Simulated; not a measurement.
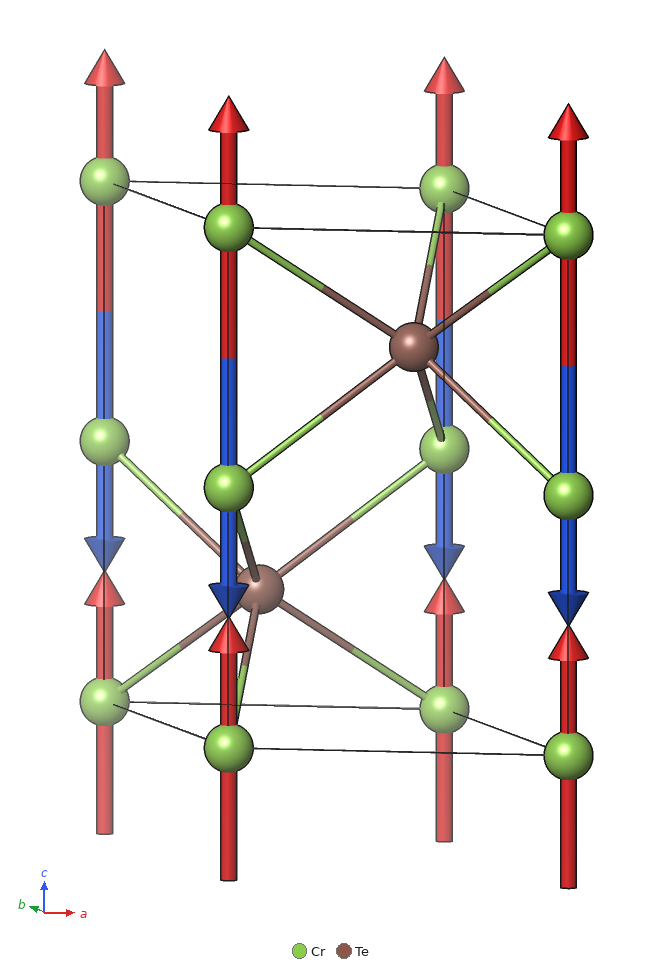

Drawn in the ball-and-stick manner and seen slightly off an axis. The box is the simulation cell; atoms on or close to its faces, edges and corners are drawn wherever they repeat. Arrows are the site magnetic moments above 0.25 μB (those induced on non-metal atoms are left out); longer means larger, in their computed directions (spin part only); red points roughly along the largest moment (counted as +), blue roughly against it and purple across it.

This is the state reached for CrTe. The numbers come from DFT, PAW plane waves, PBE, spin-orbit, using 420 eV cutoff, a 6×6×3 mesh of k-points, Gaussian smearing of 0.072 eV, spinor wavefunctions.

Q: Which kind of magnetic order is this?

A: Antiferromagnetic (within this cell). Site moments: 1 Cr +2.3 μB and 1 Cr −2.3 μB. The net spin moment of the whole cell is 0.0 μB.

The model is a structure as deposited in the Crystallography Open Database, scaled to 97.6 % of the listed volume; its atoms and cell weren't optimised. The program was used for an electronic-structure calculation on it.

At this level of theory the cell isn't at rest (compressed, at 19 GPa), so its distances can differ from those at equilibrium, the more so the softer the solid, and its magnetic state may change on relaxation.

Run time: the run behind this (4 atoms in its input) took 1.8 min on 2 threads (processor not recorded). The program was a development build.
